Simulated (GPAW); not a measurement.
```
Hf O
1.0
     5.08032    0.00000    0.00000
     0.00000    5.16487    0.00000
     0.00000    0.00000    4.89088
Hf O
4 8
Direct
  0.22259 0.78180 0.27207
  0.72259 0.71820 0.72793
  0.77741 0.21820 0.27207
  0.27741 0.28180 0.72793
  0.18682 0.16365 0.10453
  0.68682 0.33635 0.89547
  0.81318 0.83635 0.10453
  0.31318 0.66365 0.89547
  0.00000 0.50000 0.48905
  0.50000 0.00000 0.51095
  0.00000 0.00000 0.57562
  0.50000 0.50000 0.42438
```

Space group P2₁2₁2; a cell that goes back to a database of computed crystals (as listed there, or changed since), not necessarily the ambient phase; not relaxed (largest force 0.3 eV/Å); computed pressure about 11 GPa in this cell.

These are results of Kohn-Sham DFT of a periodic cell, PBE, GPAW PAW data sets (gpaw-data 1.2.1) in GPAW 26.7.0, not measurements.

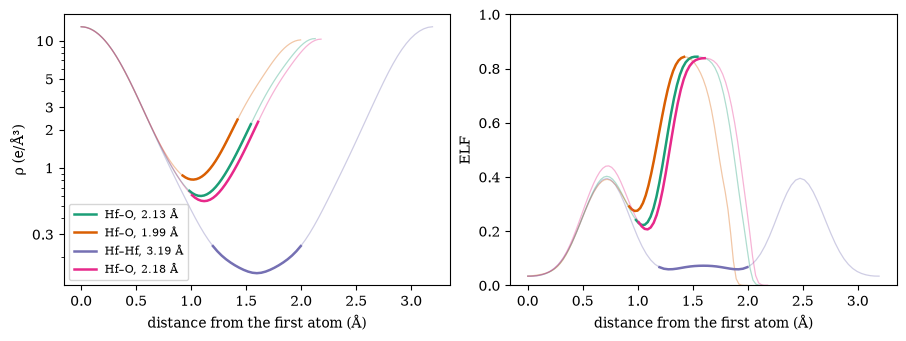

HfO$_{2}$. Valence electron density and ELF along straight lines between neighbouring atoms. Thin, pale parts lie inside the atomic spheres.

The density is the valence pseudo-density of a PAW calculation; it isn't the true density close to the nuclei.

Q: Compare the contacts.

A: Hf–O (2.13 Å): ρ is about 0.6 e/Å³ halfway; the ELF peaks at about 0.85 in the valence shell of O, 0.6 Å from its nucleus, and drops to about 0.20 between the two atoms (no localised pair shows between them).
Hf–O (1.99 Å): the density is about 0.81 e/Å³ at the midpoint; the ELF peaks at about 0.85 in the valence shell of O, 0.6 Å from its nucleus, and drops to about 0.25 between the two atoms (no shared electron pair shows on this line).
Hf–Hf (3.19 Å): the density is about 0.15 e/Å³ at the midpoint; the ELF is about 0.05 at the midpoint (no shared electron pair shows on this line).
Hf–O (2.18 Å): ρ at the midpoint is about 0.55 e/Å³; the ELF peaks at about 0.85 in the valence shell of O, 0.6 Å from its nucleus, and drops to about 0.20 between the two atoms (no shared electron pair shows on this line).

A run of the PBE single point behind this (12 atoms in its input) took 14 min of wall time on one thread of Intel Xeon at 2.7 GHz. The host was shared with other jobs, which can slow a run.
